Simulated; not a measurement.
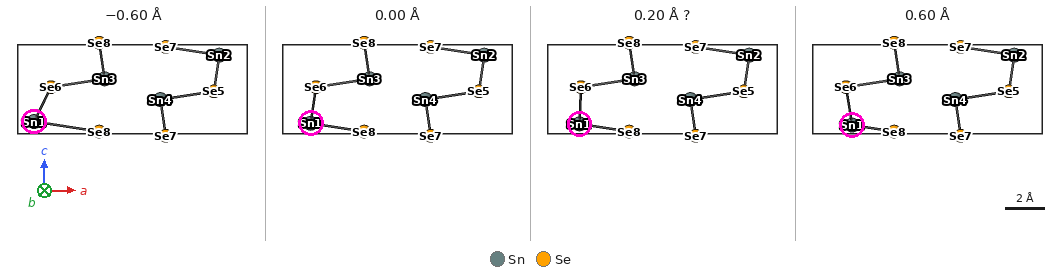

A scan of a crystal of SnSe (Pnma): Sn1 (one in each cell of 8 atoms) is moved towards the nearest copy of atom 8 (Se) at 2.785 Å, all else fixed. Style: ball-and-stick. Shown: the cell of the calculation, along the b axis. The ringed atoms are those of the scanned coordinate.

The calculation used DFT PBE, scalar-relativistic, plane waves, PAW. (plane-wave cutoff 420 eV; k-point mesh 4 × 6 × 6; occupations gaussian; smearing width 0.05 eV; no spin polarisation). Energies (free energies at the smearing named) are counted from the relaxed crystal.

```json
{"displacement (Å)": "−0.60", "E − E(ref) (meV/cell)": "419"}
{"displacement (Å)": "−0.40", "E − E(ref) (meV/cell)": "212"}
{"displacement (Å)": "−0.20", "E − E(ref) (meV/cell)": "64"}
{"displacement (Å)": "0.00", "E − E(ref) (meV/cell)": "0"}
{"displacement (Å)": "0.20", "E − E(ref) (meV/cell)": "?"}
{"displacement (Å)": "0.40", "E − E(ref) (meV/cell)": "570"}
{"displacement (Å)": "0.60", "E − E(ref) (meV/cell)": "1755"}
```

**One row is withheld. What is its energy?**

A straight line between the two neighbours gives 285 meV/cell. A cubic through the four nearest rows (−0.20, 0.00, 0.40, 0.60) gives, with Lagrange weights, (−0.1667)(64) + (0.6667)(0) + (0.6667)(570) + (−0.1667)(1755) = 77 meV/cell. The calculation gives 107 meV/cell, so the cubic is 30 meV/cell too low and the straight line 178 meV/cell too high, as the curve bends upwards here.

The whole profile:

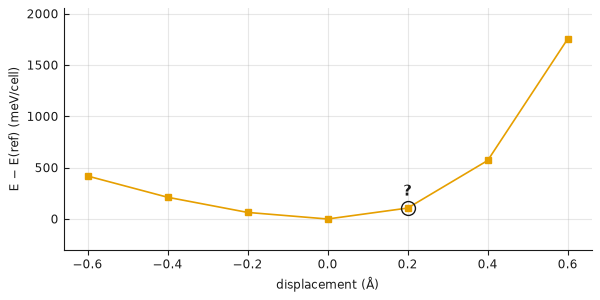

Limits of the set-up: without a dispersion correction the spacing of layers or molecules that only dispersion holds together is unreliable.

Cost: 7 of the runs behind this (PBE single point; inputs of 8 atoms) took 33 to 67 s of wall time each (median 49 s), on 2 threads of Arm Neoverse V1. Launch command: `dft run input.yaml --threads 2 --pin off --max-ram 5120MiB --backend cpu --events-out ev --progress --plain --runs-dir out`. The hosts were shared with other jobs. The program was a development build.
